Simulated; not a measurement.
System: a (100) slab cut from AlCo (Pm-3m), ended by Al above and Co below, 6 atoms in the cell. Starting structure of the relaxation:

```xyz
6
Lattice="2.8226 0.0000 0.0000 0.0000 2.8226 0.0000 0.0000 0.0000 24.0565" Properties=species:S:1:pos:R:3 pbc="T T T"
Co    1.4113    1.4113    8.5000
Al    0.0000    0.0000    9.9113
Co    1.4113    1.4113   11.3226
Al    0.0000    0.0000   12.7339
Co    1.4113    1.4113   14.1452
Al    0.0000    0.0000   15.5565
```

Level of theory: DFT PBEsol, scalar-relativistic, plane waves, PAW, no spin polarisation, 10×10×1 k mesh, 420 eV cutoff.

What does the potential across the slab give for the work function?

The work function is 3.89 eV at the right face and 4.60 eV at the left. The vacuum level is 0.71 eV higher at the left than at the right, so the slab carries a dipole along its normal; the ramp in the vacuum, at or near the edge of the plot, is the dipole correction that keeps each side flat. Atoms held fixed in the relaxation can make the faces differ, or add to their difference. The outermost atoms are 7.1 Å apart, which leaves 17.0 Å of vacuum in a cell 24.1 Å high.

The run has no spin polarisation, so a magnetic state may lie lower.

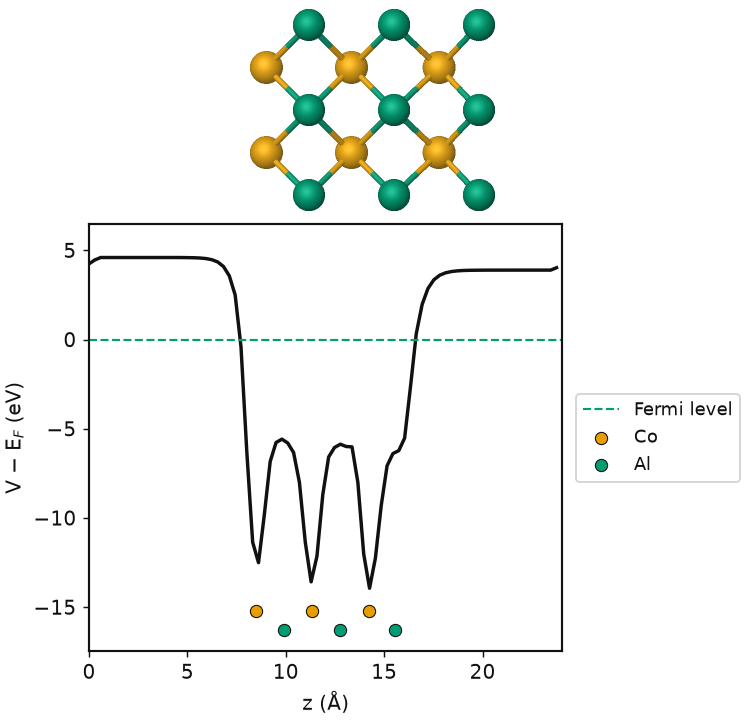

Plane-averaged electrostatic potential energy of an electron across the slab; circles at the bottom mark the heights of the atoms (positions after relaxation). The structure is drawn too.

Cost: a run of the PBEsol relaxation behind this (6 atoms in its input) took 58 s on 2 threads of Intel Xeon at 2.7 GHz, with a peak memory of 0.5 GiB. Command: `dft run input.yaml --threads 2 --pin off --max-ram 5120MiB --backend cpu --events-out ev --progress --plain --runs-dir out`. The host was shared, and the program was a development build.
